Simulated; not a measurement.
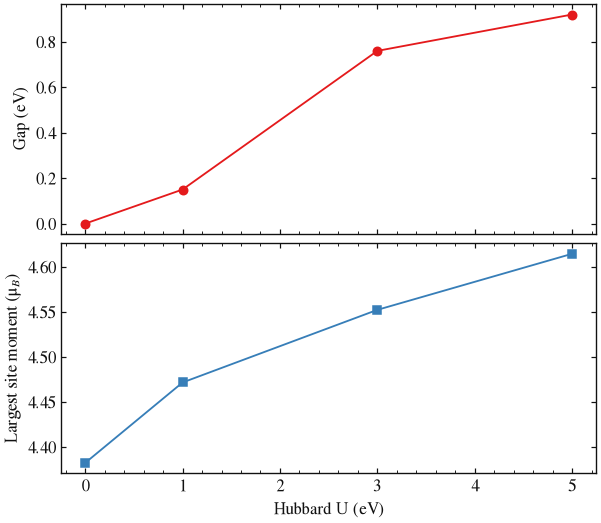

Band gap on the k mesh and largest site moment against U.

System: zincblende MnSe, space group F-43m (No. 216), 2 atoms in the primitive cell; cubic a = 5.820 Å. A Hubbard U on Mn d is varied; the state is ferromagnetic throughout. Computed with an electronic-structure code: PBE, all-electron LAPW, collinear spin, no spin-orbit coupling, 11×11×11 k mesh, Fermi-Dirac smearing of 0.03 eV.

Question: What does U do to the gap and the moment?

Answer: At U = 0 eV there is no gap on the mesh; one opens between U = 0 and 1 eV and reaches 0.92 eV at U = 5 eV. For each eV of U it grows by 0.30 eV at first and by 0.08 eV at the end. The largest site moment rises from 4.38 to 4.61 μB.

| U (eV) | gap (eV) | moment (μB) |
| --- | --- | --- |
| 0 | none | 4.38 |
| 1 | 0.15 | 4.47 |
| 3 | 0.76 | 4.55 |
| 5 | 0.92 | 4.61 |

Spin-orbit coupling is left out, which matters for Se. The magnetic state is the one that this start led to; another may lie lower. The size of a U depends on the program's projectors, so values don't carry over to other programs.

Cost: 4 timed runs behind this (inputs of 2 atoms) took 63 to 76 s of wall time each, on one thread of Intel Xeon Platinum 8175M (Skylake/Cascade Lake). Launch command: `dft run input.yaml --threads 1 --pin off --max-ram 3072MiB --backend cpu --events-out ev --progress --plain --runs-dir out`. The hosts were shared with other jobs. The program was a development build.
